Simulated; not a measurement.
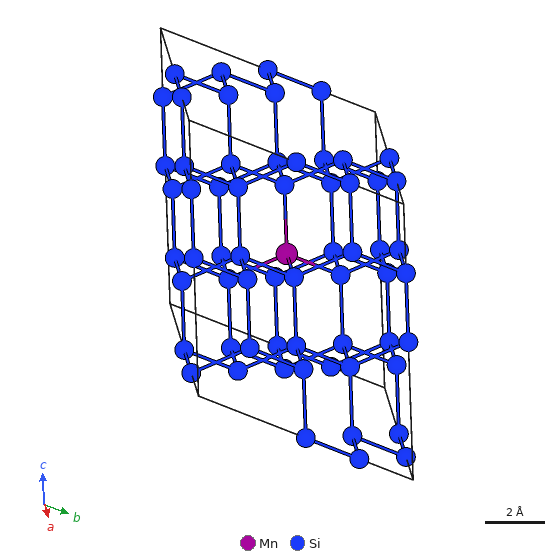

Shown here is a ball-and-stick view of the crystal, taken from a general direction. The frame is the supercell; atoms at its boundary are shown with their periodic copies. The host is Si, in a cell of 32 sites, and the cell is neutral.

Q: How does this supercell depart from the perfect host?

A: Manganese on a silicon site (a substitutional impurity). It is bonded to four Si in a tetrahedral arrangement at about 2.4 Å.

Method used: unnamed code, DFT PBEsol, scalar-relativistic, plane waves, PAW. It ran with a cutoff energy of 420 eV, k-points on a 3×3×3 grid, Gaussian smearing of 0.02 eV, collinear spins.

Q: Is the defect magnetic?

A: Yes, a net moment of 3.0 μB per cell in this solution, though bands are partly filled on the k-mesh, so it needn't be a moment of the defect.

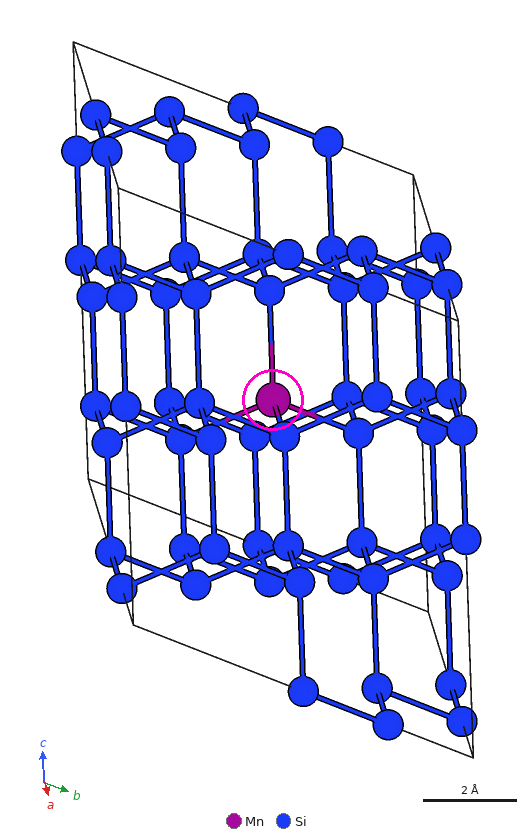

The same cell with a ring at the defect's site.

The atoms were relaxed in the host's cell with the program, DFT PBEsol, scalar-relativistic, plane waves, PAW.

Timing: a run of the PBEsol relaxation behind this (32 atoms in its input) took 60 s (wall time) on 4 threads of Arm Neoverse V2, with a peak memory of 1.7 GiB. Launch command: `dft run input.yaml --threads 4 --pin off --max-ram 6144MiB --backend cpu --events-out ev --progress --plain --runs-dir out`. The machine was shared, and the program was a development build.
